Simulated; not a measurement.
# Run report: Hf8H2O17, geometry relaxation (part 6 of 6)

Continued. System: Hf8H2O17 (slab, 27 atoms in the cell). Method: DFT PBE+D3(BJ), scalar-relativistic, plane waves, PAW, no spin polarisation; cutoff 420 eV, 2×3×1 k-mesh, Gaussian smearing of 0.05 eV. The structure derives from a Materials Project entry. The input holds or restrains some coordinates. It belongs to a series of runs on one base structure; here: 1 H2O a cell, upright, over a top O site.

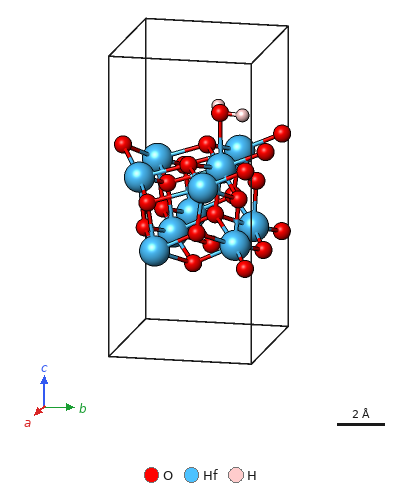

Fig. 1: The geometry at step 26 of the log (ball-and-stick view of the cell of the calculation, with the vacuum cut short, seen slightly off an axis).

### Trajectory as extended XYZ, continued
```
27
Lattice="7.1747 0.0000 0.0000 0.0000 6.3274 0.0000 0.0000 0.0000 24.3094" Properties=species:S:1:pos:R:3:forces:R:3 step=25 energy=-135489.31788
O     1.7937    3.3329    8.0000   -0.0392  -0.6026  -0.0407
O     5.3810    3.3329    8.0000    0.0477  -0.5928  -0.0422
O     0.0000    6.0453    8.3107   -0.0130   0.8870  -0.6205
O     3.5874    6.0453    8.3107    0.0086   0.8796  -0.6605
Hf    1.7937    5.1976    8.8941    0.2274  -1.7564  -0.2750
Hf    5.3810    5.1976    8.8941   -0.1932  -1.7445  -0.2844
Hf    0.0000    2.0339    8.8941   -0.0034   1.3721   0.3508
Hf    3.5874    2.0339    8.8941   -0.0223   1.7384   0.4821
O     1.7937    1.1862    9.4775    0.1318  -0.4911   0.0931
O     5.3810    1.1862    9.4775   -0.2427  -0.4571   0.1177
O     0.0000    3.8985    9.7882    0.0303   0.5221   0.4229
O     3.5874    3.8985    9.7882    0.0703   0.2407   0.4565
O     1.8350    5.3338   10.9417    0.0006  -0.0010   0.0000
O     5.3584    5.3436   10.9443    0.0053  -0.0017   0.0076
O    -0.0046    1.7116   11.0255    0.0020   0.0019  -0.0004
O     3.5777    1.7805   11.0680    0.0124  -0.0060  -0.0039
Hf    1.7737    0.9298   11.6921   -0.0245  -0.0002   0.0054
Hf    5.3594    0.9468   11.6954   -0.0131   0.0156   0.0007
Hf    0.0099    4.1780   11.8106    0.0092  -0.0012   0.0011
Hf    3.6212    4.1629   11.8604   -0.0095   0.0010  -0.0008
O     1.7339    3.1254   12.4217   -0.0030   0.0029  -0.0049
O     5.4313    3.1350   12.3789    0.0002  -0.0073   0.0007
O     0.0400    6.0682   12.6616    0.0089   0.0059  -0.0043
O     3.6190    6.1471   12.6841    0.0036  -0.0133  -0.0009
O     3.4683    4.0939   14.2823   -0.0042   0.0074   0.0025
H     3.4431    5.0835   14.2194    0.0013  -0.0026   0.0041
H     2.5406    3.8050   14.3695    0.0076   0.0025  -0.0067
27
Lattice="7.1747 0.0000 0.0000 0.0000 6.3274 0.0000 0.0000 0.0000 24.3094" Properties=species:S:1:pos:R:3:forces:R:3 step=26 energy=-135489.31788
O     1.7937    3.3329    8.0000   -0.0392  -0.6025  -0.0406
O     5.3810    3.3329    8.0000    0.0477  -0.5928  -0.0422
O     0.0000    6.0453    8.3107   -0.0130   0.8870  -0.6205
O     3.5874    6.0453    8.3107    0.0086   0.8796  -0.6605
Hf    1.7937    5.1976    8.8941    0.2274  -1.7565  -0.2751
Hf    5.3810    5.1976    8.8941   -0.1932  -1.7445  -0.2845
Hf    0.0000    2.0339    8.8941   -0.0034   1.3721   0.3507
Hf    3.5874    2.0339    8.8941   -0.0222   1.7384   0.4820
O     1.7937    1.1862    9.4775    0.1318  -0.4912   0.0932
O     5.3810    1.1862    9.4775   -0.2427  -0.4571   0.1177
O     0.0000    3.8985    9.7882    0.0303   0.5221   0.4230
O     3.5874    3.8985    9.7882    0.0702   0.2408   0.4566
O     1.8350    5.3338   10.9417    0.0006  -0.0009   0.0002
O     5.3584    5.3436   10.9443    0.0052  -0.0017   0.0077
O    -0.0046    1.7116   11.0255    0.0021   0.0018  -0.0003
O     3.5777    1.7805   11.0680    0.0123  -0.0061  -0.0038
Hf    1.7737    0.9298   11.6921   -0.0247   0.0000   0.0052
Hf    5.3594    0.9468   11.6954   -0.0129   0.0156   0.0005
Hf    0.0099    4.1780   11.8106    0.0092  -0.0013   0.0010
Hf    3.6212    4.1629   11.8604   -0.0095   0.0008  -0.0012
O     1.7339    3.1254   12.4217   -0.0029   0.0029  -0.0048
O     5.4313    3.1350   12.3789    0.0002  -0.0072   0.0008
O     0.0400    6.0682   12.6616    0.0089   0.0060  -0.0042
O     3.6190    6.1471   12.6841    0.0035  -0.0134  -0.0007
O     3.4683    4.0939   14.2823   -0.0046   0.0084   0.0026
H     3.4431    5.0835   14.2194    0.0015  -0.0033   0.0040
H     2.5406    3.8050   14.3695    0.0085   0.0027  -0.0067
```

### Key numbers

- outcome: converged under the restraints of the input
- electrons treated: 312
- free energy: −135489.3179 eV
- vacuum level above the Fermi level, top face: 4.07 eV
- vacuum level above the Fermi level, bottom face: 4.42 eV
- Fermi energy: 1.143 eV
- gap on the k-point mesh: 3.79 eV
- final volume: 1103.59 Å³
- vacuum level above the Fermi level (upper face): 4.07 eV
- largest force (length of the vector) at the end, held atoms and coordinates included: 1.804 eV/Å
- hardware: 4 threads of Arm Neoverse V2, 24 GiB of memory available, shared host
- wall time: 16 min (CPU time 49 min)
- peak memory: 3.2 GiB

### Notes

Warnings of the run: the exchange-correlation potential is rough where the density is thin. Spin–orbit coupling is left out, which matters for Hf.
